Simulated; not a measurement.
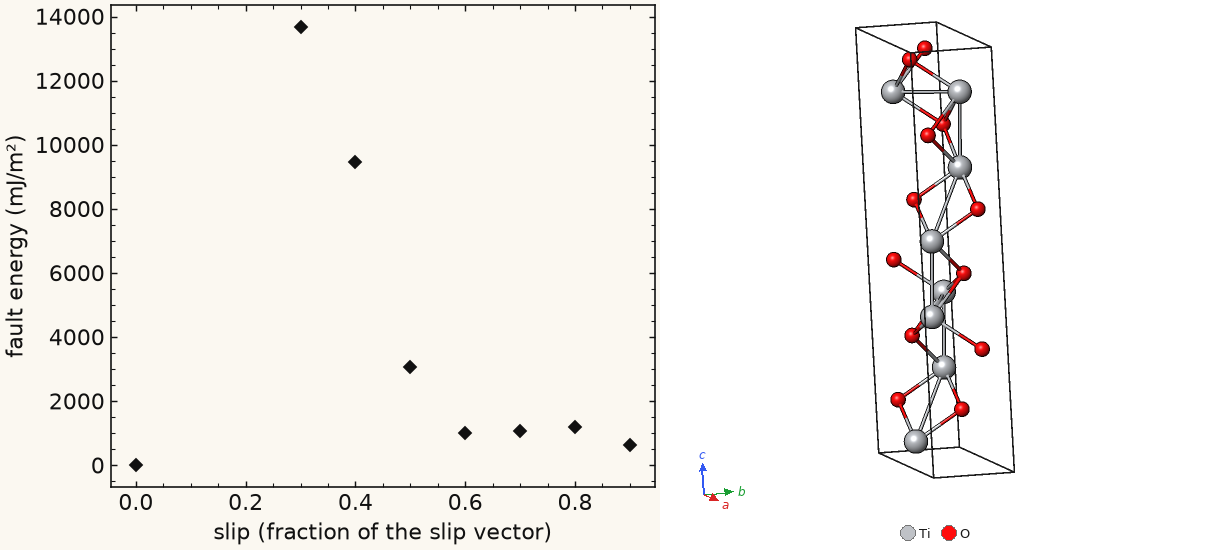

Plotted: fault energy against slip for Ti₂O₃, space group P2_1/m (No. 11). The cell is drawn beside the plot.

Structure:
```xyz
20
Lattice="-5.0606 0.0000 0.0075 0.0000 -2.9532 0.0000 2.1493 0.0000 14.3305" Properties=species:S:1:pos:R:3 pbc="T T T"
Ti   -0.4349   -2.2149    2.8832
Ti   -1.8906   -2.2149   10.0522
Ti   -1.8592   -2.2149   12.6591
Ti   -0.4035   -2.2149    5.4901
Ti   -3.0581   -0.7383    5.1792
Ti    0.5469   -0.7383   12.3407
Ti   -1.5710   -0.7383    0.6172
Ti   -3.0266   -0.7383    7.7861
O    -1.2070   -0.7383    4.2199
O    -2.6627   -0.7383   11.3889
O     0.0768   -0.7383    1.7785
O    -1.3788   -0.7383    8.9474
O    -3.9391   -2.2149    4.1187
O    -0.3341   -2.2149   11.2802
O    -0.9781   -0.7383   13.7197
O     0.4776   -0.7383    6.5507
O    -2.0827   -2.2149    1.7219
O    -3.5384   -2.2149    8.8909
O     1.3504   -2.2149   13.6109
O    -2.2545   -2.2149    6.4494
```

Computed with an electronic-structure code: rigid slide of a crystal across a plane by tilting cell vector c, one fault a cell, unrelaxed, by plane-wave density functional theory with PAW datasets, free energies less that of the undisturbed cell; scalar-relativistic. Level: PBEsol, no spin polarisation.

- wave cutoff: 420 eV
- k mesh: 7×11×3
- occupations: Gaussian
- smearing width: 0.03 eV
- k shift: (0, 0, 0) (mesh steps)
- start: relaxed
- height of the cut: 0 (fraction of cell vector c)
- slip vector: (1, 0) (multiples of cell vectors a and b)

The points at slip 0.1 and 0.2 are left out of the plot. What values does the calculation give there?

```json
{"slip (fraction of the slip vector)": "0.1", "fault energy (mJ/m²)": "1658.5"}
{"slip (fraction of the slip vector)": "0.2", "fault energy (mJ/m²)": "7928.9"}
```

Keep in mind: atoms far too close at some points of the scan; narrow smearing for a metal; no spin polarisation, a magnetic state may lie lower; odd k mesh can miss points on the zone edge.

Run times: 10 of the runs behind this (PBEsol single point; inputs of 20 atoms) needed 21 to 43 s of wall time each (median 29 s), on 2 threads of AMD EPYC 9R45 (Zen 5). Launch command: `dft run input.yaml --threads 2 --pin off --max-ram 5120MiB --backend cpu --events-out ev --progress --plain --runs-dir out`. The hosts were shared with other jobs. The program was a development build.
